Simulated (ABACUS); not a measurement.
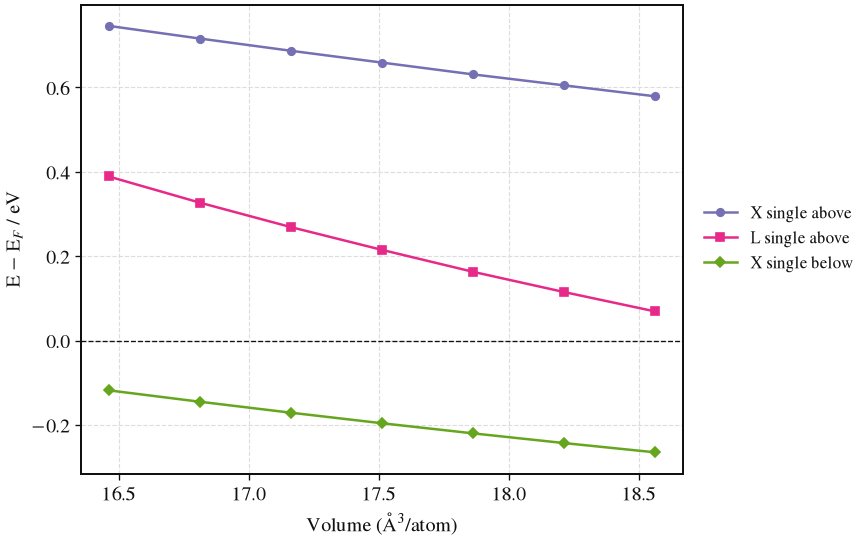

Levels at named k points against volume, from the Fermi level of each run. Each is named by its point, its degeneracy (spin aside) and its side of the Fermi level at the middle volume, where it is the nearest level on that side.

System: Ni$_{3}$Pb$_{2}$S$_{2}$, space group R-3m, 7 atoms in the primitive cell. The cell is scaled at fixed shape and fractional positions; at the middle volume, a = 5.576 Å, c = 13.658 Å (hexagonal axes). Method: PBE, PseudoDojo NC SR 0.4.1 PBE standard, collinear spin, ferromagnetic start that ends with little or no moment, no spin-orbit coupling, 6×6×6 k mesh, 1333 eV cutoff, Fermi-Dirac smearing of 0.05 eV (ABACUS 3.10.1).

How does each level move against the Fermi level from 16.46 Å³/atom to 18.56 Å³/atom?

Answer. X single above goes from +0.75 to +0.58 eV, L single above goes from +0.39 to +0.07 eV and X single below goes from −0.12 to −0.27 eV.

| volume | X single above (eV) | L single above (eV) | X single below (eV) |
| --- | --- | --- | --- |
| 16.46 Å³/atom | 0.75 | 0.39 | −0.12 |
| 16.81 Å³/atom | 0.72 | 0.33 | −0.14 |
| 17.16 Å³/atom | 0.69 | 0.27 | −0.17 |
| 17.51 Å³/atom | 0.66 | 0.21 | −0.20 |
| 17.86 Å³/atom | 0.63 | 0.16 | −0.22 |
| 18.21 Å³/atom | 0.60 | 0.12 | −0.24 |
| 18.56 Å³/atom | 0.58 | 0.07 | −0.27 |

Spin-orbit coupling is left out, which matters for Pb. The Fermi level is that of this mesh and smearing. The pressure runs from 6 to −5 GPa along the series.

Run times: 7 timed runs behind this (PBE equation of state; inputs of 7 atoms) needed 3.1 to 4.4 min of wall time each (median 3.4 min), on 4 MPI ranks of AMD EPYC 9R45 (Zen 5). Launch command: `OMP_NUM_THREADS=1 mpirun -np 4 abacus > log`. The hosts were shared with other jobs.
